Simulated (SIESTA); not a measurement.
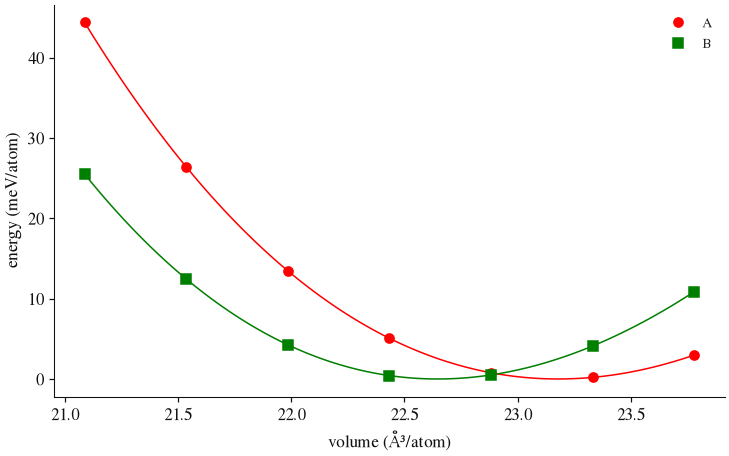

The figure compares two calculations of the energy against volume, each curve from its own zero. The first is for As, space group Cmce (No. 64).

The cell holds 4 atoms.

Computed with SIESTA 5.4.2: DFT in numerical atomic orbitals with pseudopotentials, no spin polarisation; energies at scaled volumes of the given cell, shape and fractions fixed, counted from the fit's minimum, third-order Birch-Murnaghan fit. Level: PBEsol.

k mesh 8×8×6; occupations Fermi–Dirac; smearing width 0.05 eV; potentials PseudoDojo 0.4 standard, converted to PSML, two zetas on semicore shells; program settings basis DZP, mesh cutoff 500 Ry.

In the second, the level changes from PBEsol to LDA.

### Which of A and B is the second calculation, and what did the change do?

B. The equilibrium volume falls from 23.18 to 22.65 Å³/atom (−2.3 %) and the bulk modulus rises from 64.0 to 67.0 GPa (+4.7 %).

For both, limits of the calculation: mulliken charges mean little with such far-reaching orbitals; the atomic fractions, and in a volume scan the shape, are frozen while scaling, which makes layered, chain and framework solids too stiff.

V0 and the bulk modulus come from third-order Birch–Murnaghan fits.

Wall-clock times with 4 atoms in the input: LDA single point (7 runs), 3.7 to 4.6 min each; PBEsol single point (7 runs), 4.1 to 5.4 min each; LDA equation of state, 29 min; PBEsol equation of state, 32 min. They ran on one thread of AMD EPYC 7571 or Intel Xeon at 2.5 GHz (Skylake/Cascade Lake). Each time covers all that its run computed. The hosts were shared with other jobs, which can slow a run.
